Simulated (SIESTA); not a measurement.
## Energy of NbRu3 along an even scaling of the cell

System: NbRu3 (4 atoms in the cell).
Method: Kohn-Sham DFT of a periodic cell, LDA, PseudoDojo 0.4 standard, converted to PSML, no spin polarisation (SIESTA 5.4.2).

The 7 runs differ only in the geometry, by an even scaling of the cell at fixed fractional positions. The structure derives from a Materials Project entry.

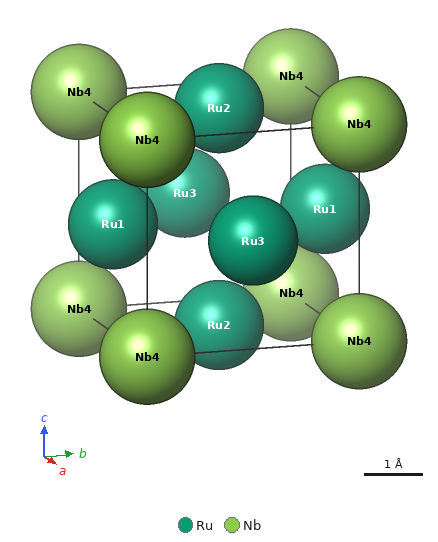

Figure 1. The structure of run 4 (spheres-only view of the cell of the calculation, seen slightly off an axis; atoms are numbered from 1 in the order of the input). An atom can appear more than once, as a periodic image.

**Input of run 4**
```
SystemName                      NbRu3
SystemLabel                     NbRu3
NumberOfSpecies                 2
NumberOfAtoms                   4
%block ChemicalSpeciesLabel
  1  44 Ru
  2  41 Nb
%endblock ChemicalSpeciesLabel

LatticeConstant                 1.0 Ang
%block LatticeVectors
     3.8851109900     0.0000000000     0.0000000000
     0.0000000000     3.8851109900     0.0000000000
     0.0000000000     0.0000000000     3.8851109900
%endblock LatticeVectors
AtomicCoordinatesFormat         Fractional
%block AtomicCoordinatesAndAtomicSpecies
     0.5000000000     0.0000000000     0.5000000000  1  Ru
     0.5000000000     0.5000000000     0.0000000000  1  Ru
     0.0000000000     0.5000000000     0.5000000000  1  Ru
     0.0000000000     0.0000000000     0.0000000000  2  Nb
%endblock AtomicCoordinatesAndAtomicSpecies

%block kgrid.MonkhorstPack
    7   0   0  0.0
    0   7   0  0.0
    0   0   7  0.0
%endblock kgrid.MonkhorstPack
XC.Functional                   LDA
XC.Authors                      PW92
PAO.BasisSize                   DZP
PAO.EnergyShift                 0.003 Ry
Mesh.Cutoff                     800 Ry
OccupationFunction              FD
ElectronicTemperature           0.05 eV
MaxSCFIterations                120
SCF.MustConverge                false
SCF.Mixer.Method                Pulay
SCF.Mixer.Weight                0.25
SCF.Mixer.History               8
SCF.DM.Tolerance                5.0e-05
SCF.H.Tolerance                 1.0e-03 eV
WriteForces                     true
Charge.Mulliken                 end
BandLinesScale                  ReciprocalLatticeVectors
%block BandLines
    1    0.000000   0.000000   0.000000  \Gamma
   11    0.000000   0.500000   0.000000  X
   11    0.500000   0.500000   0.000000  M
   15    0.000000   0.000000   0.000000  \Gamma
   18    0.500000   0.500000   0.500000  R
   15    0.000000   0.500000   0.000000  X
    1    0.500000   0.500000   0.000000  M
   11    0.500000   0.500000   0.500000  R
%endblock BandLines
%block PAO.Basis
  Ru 5
  n=4 0 2
    3.003 0.000
  n=5 0 2
    8.463 0.000
  n=4 1 2
    3.442 0.000
  n=5 1 1
    8.463
  n=4 2 2
    5.937 0.000
  Nb 5
  n=4 0 2
    3.366 0.000
  n=5 0 2
    9.041 0.000
  n=4 1 2
    3.905 0.000
  n=5 1 1
    9.041
  n=4 2 2
    7.312 0.000
%endblock PAO.Basis
```

Command:
```bash
siesta NbRu3.fdf > NbRu3.out 2>&1
```

Run 2 has the same physical settings and fractional positions; its lattice vectors (Å) are:
```
   3.832603    0.000000    0.000000
   0.000000    3.832603    0.000000
   0.000000    0.000000    3.832603
```

**Results, with one run withheld**

| run | volume per atom (Å³) | free energy per atom, from the lowest run given (meV) | pressure (GPa) |
| --- | --- | --- | --- |
| 1 | 13.781 | 10.11 | 9.75 |
| 2 | 14.074 | ? | ? |
| 3 | 14.367 | 0.00 | −3.50 |
| 4 | 14.661 | 11.90 | −9.30 |
| 5 | 14.954 | 33.35 | −14.17 |
| 6 | 15.247 | 63.49 | −18.61 |
| 7 | 15.540 | 101.01 | −22.47 |

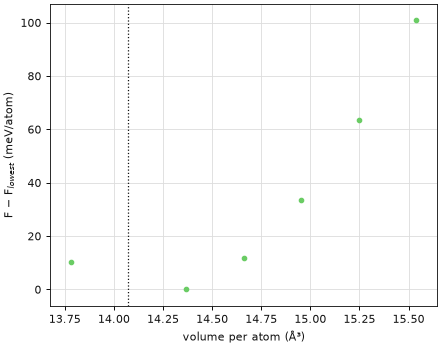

Figure 2. Free energy per atom of the runs given; the dotted line marks run 2.

What should run 2 give?

A cubic polynomial in V^(−2/3) (the Birch–Murnaghan form), fitted to the 6 runs given, misses them by at most 0.06 meV per atom. With x = V^(−2/3) − 0.16635 Å⁻², it reads F = 16.728 − 8799.8 x + 1.0225e+06 x² + 2.3789e+06 x³ (meV per atom). At run 2 it gives −1.05 meV per atom, and the run itself gives −1.00. The slope of the fit gives a pressure −dF/dV of 2.64 GPa there, and the run prints 2.50 GPa. The two needn't agree exactly: the fit is approximate, and the printed stress carries an error of its own. The fit has its minimum at 14.193 Å³ per atom, where V d²F/dV² gives 307 GPa: the bulk modulus at this level, since symmetry fixes the shape and the positions.

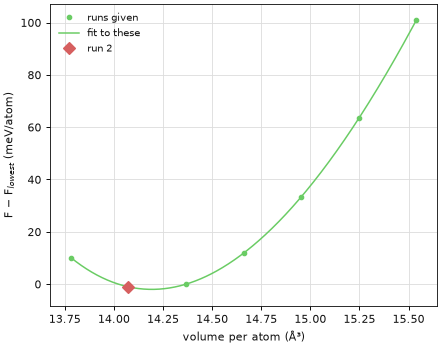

Figure 3. The fit and the withheld run.

**Some lines of the output (run 2)**
```
[...]
outcell: Cell volume (Ang**3)        :     56.2965
stepf: Fermi-Dirac step function
siesta: Etot    =     -9946.958815
siesta: FreeEng =     -9946.990827
        iscf     Eharris(eV)        E_KS(eV)     FreeEng(eV)     dDmax    Ef(eV) dHmax(eV)
siesta: E_KS(eV) =            -9951.4743
siesta: E_KS - E_eggbox =     -9951.4743
siesta: Etot    =     -9951.474338
siesta: FreeEng =     -9951.505517
siesta:         Fermi =      -5.706880
siesta: Cell volume =         56.296517 Ang**3
    Orbital volume contribution        =           5.913785 eV
```

Notes: Points of doubt noted for this run: mulliken charges of long orbitals. With a small basis of atomic orbitals these values can differ much from converged plane-wave results.

Wall time of the runs with 4 atoms in the input: LDA single point (6 runs), 2.5 to 2.8 min each; LDA band structure, 2.7 min. They ran on one thread of Intel Xeon 6975P-C (Granite Rapids). This isn't a like-for-like benchmark. The hosts were shared with other jobs, which can slow a run.
